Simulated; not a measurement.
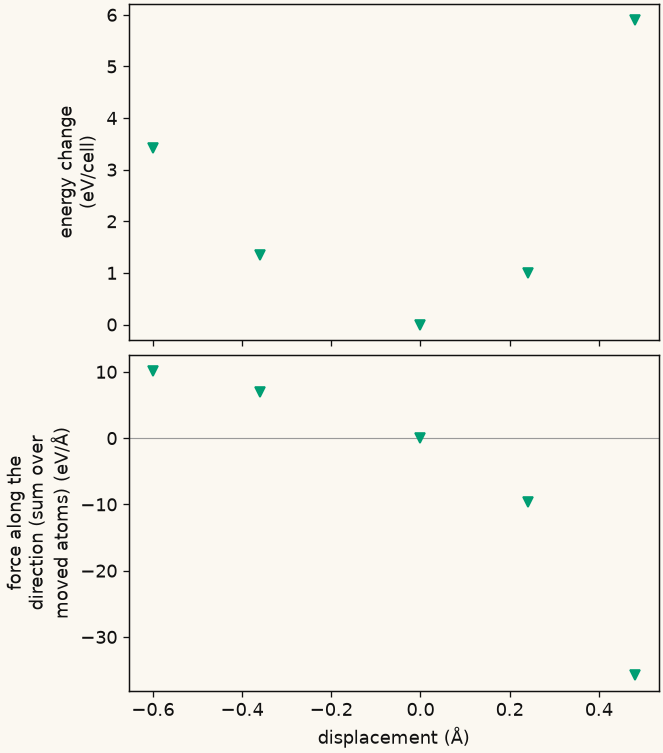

Energy change and force along the direction (sum over moved atoms) against displacement for Al₂O₃, space group R3m (No. 160).

The energy rises on both sides of the starting structure, which is therefore the lowest of these points. The energy change is 3.42 eV/cell at displacement −0.60 Å and 5.91 eV/cell at 0.48 Å; the lowest computed point is at displacement 0.00 Å (0.00 eV/cell). The force along the direction (sum over moved atoms) falls from 10.2 eV/Å at displacement −0.60 Å to −35.8 eV/Å at 0.48 Å, and changes sign near 0.00 Å.

Method: one atom of a crystal moved along a line, all else fixed, by plane-wave density functional theory with PAW datasets, free energies less that of the undisturbed cell; scalar-relativistic. Level: PBE, no spin polarisation.

- wave cutoff: 420 eV
- k mesh: 12×12×12
- occupations: Gaussian
- smearing width: 0.05 eV
- k shift: (0, 0, 0) (mesh steps)
- start: relaxed
- moved atom: 3
- direction: (0.7071, −0.7071, 0) (Cartesian unit vector)

Starting cell:
```
CELL_PARAMETERS angstrom
1.51740 0.87607 5.83508
-1.51740 0.87607 5.83508
0.00000 -1.75214 5.83508
ATOMIC_POSITIONS crystal
Al 0.80705 0.80705 0.80705
Al 0.30681 0.30681 0.30681
O 0.97180 0.97180 0.97180
O 0.41787 0.41787 0.41787
O 0.19346 0.19346 0.19346
```

Note: atoms far too close at some points of the scan.

Run times: 5 of the runs behind this (PBE single point; inputs of 5 atoms) took 23 s to 1.8 min of wall time each (median 1.8 min), on one thread of Arm Neoverse N1. Launch command: `dft run input.yaml --threads 1 --pin off --max-ram 2560MiB --backend cpu --events-out ev --progress --plain --runs-dir out`. The hosts were shared, and the program was a development build.
